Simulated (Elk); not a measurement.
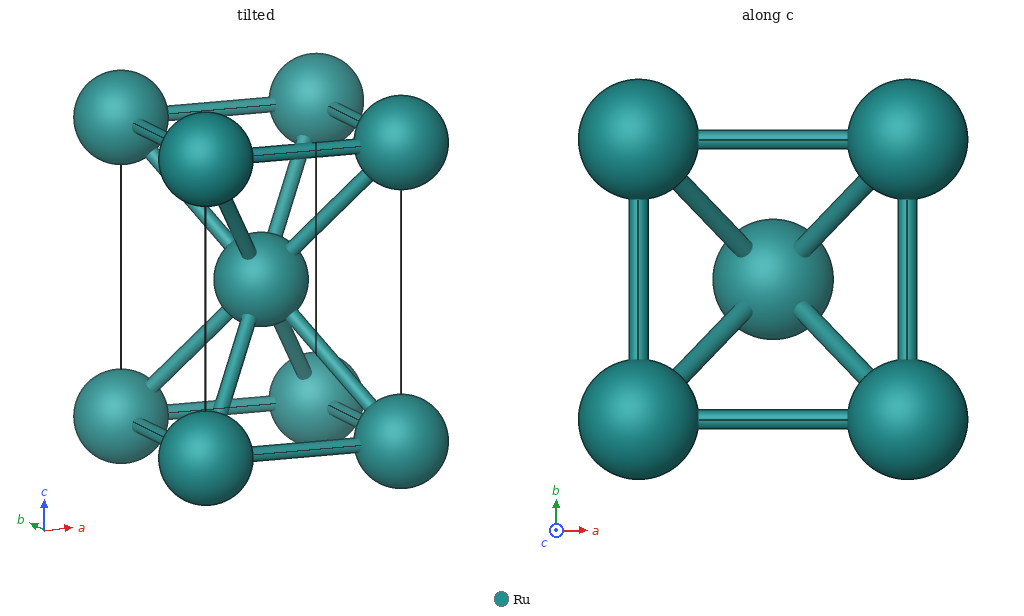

Structure drawing (ball-and-stick), viewed slightly off an axis and along the c axis. Lines trace the edges of the conventional unit cell. Cell: a = 2.654 Å, b = 2.762 Å, c = 3.830 Å, α = 90.00°, β = 90.00°, γ = 90.00°.

The element is ruthenium. It is body-centred orthorhombic, space group Immm (No. 71). The cell holds two atoms. Ru bonds to twelve Ru in a cuboctahedral arrangement at about 2.7 to 2.8 Å. The bonds build a three-dimensional framework.

Its origin is a structure as deposited in the Crystallography Open Database. The cell was then strained or its atoms displaced on purpose. It was the input of a calculation with Elk.

The Elk run behind this took 43 s of wall time on one thread (processor not recorded).
